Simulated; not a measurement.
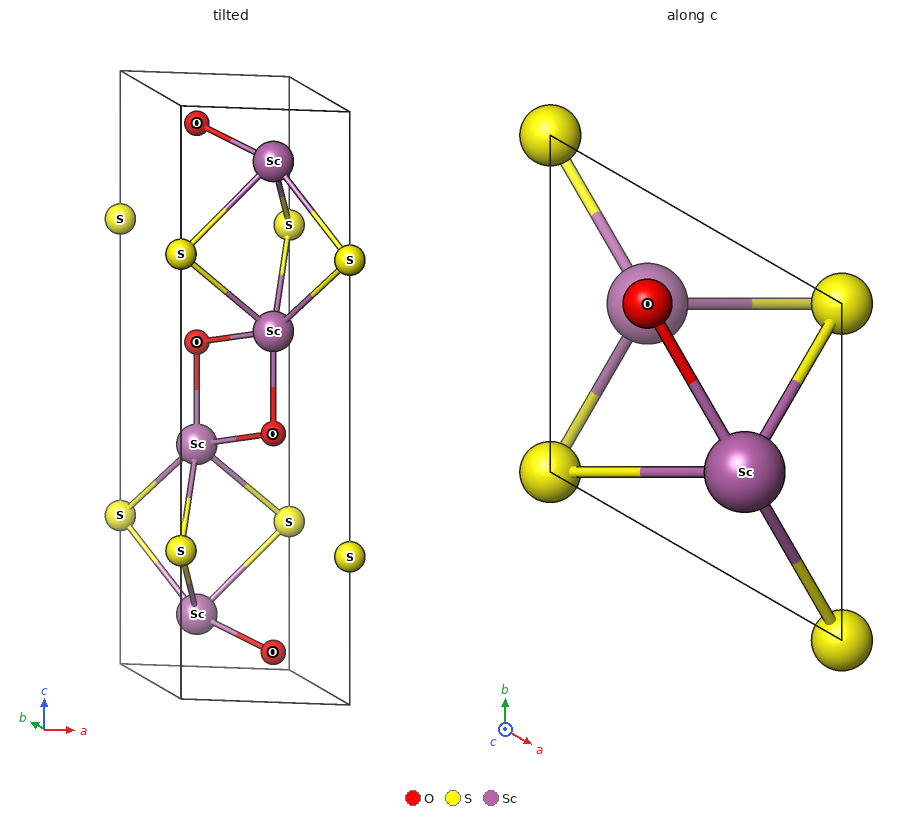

The crystal in a ball-and-stick representation, seen slightly off an axis and along the c axis. The lines enclose the conventional unit cell; boundary atoms appear with their images. Cell: a = 3.54 Å, b = 3.54 Å, c = 12.60 Å, α = 90.00°, β = 90.00°, γ = 120.00°.

The model was built from a structure as deposited in the Crystallography Open Database, scaled to 102.2 % of the listed volume. The final geometry of a relaxation with the program, DFT, PAW plane waves, PBE is shown.

> In words:

It has the composition Sc2SO2. Space group: P6_3/mmc (No. 194). Lattice: primitive hexagonal. One cell contains 4 Sc, 2 S, 4 O, 10 atoms in all. O is linked to four Sc in a distorted tetrahedral arrangement at about 2.1 to 2.2 Å. The neighbours of S are six Sc in a trigonal prismatic arrangement at about 2.7 Å. Around each Sc lie four O and three S (about 2.1 to 2.2 Å to O, 2.7 Å to S). The bonds build a three-dimensional framework.

Calculation details: unnamed code, DFT, PAW plane waves, PBE; a cutoff energy of 420 eV, k-points about 0.26 Å⁻¹ apart, Fermi-Dirac smearing of 0.023 eV, no spin polarisation.

> Predict the gap.

A semiconductor at this level, with a gap of 2.11 eV on the k-mesh.

> What does a Bader analysis give?

Sc +1.95 e; S -1.27 e; O -1.32 e.

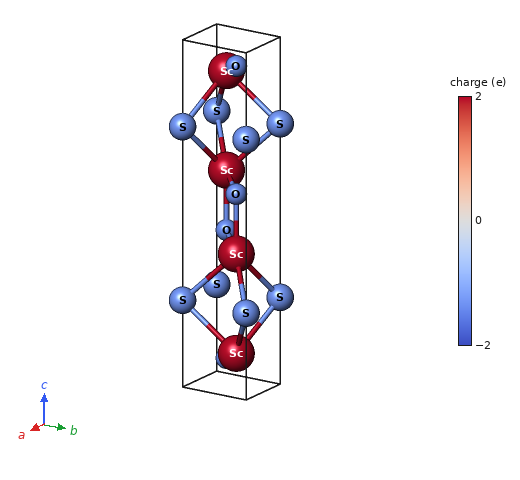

The atoms coloured by those charges. The run's cell of 10 atoms is drawn, so axes and origin can differ from the first picture.

> Are forces and stress small enough to call this relaxed?

Yes. All forces vanish to within 0.01 eV/Å. The pressure is 0.0 GPa, close to zero.

Run time: the run behind this (10 atoms in its input) took 67 s of wall time on 2 threads of Arm Neoverse V1. The command was `dft run input.yaml --threads 2 --pin off --max-ram 3584MiB --backend cpu --events-out ev --progress --plain --runs-dir out`. The host was shared, so the time is rough. The program was a development build.
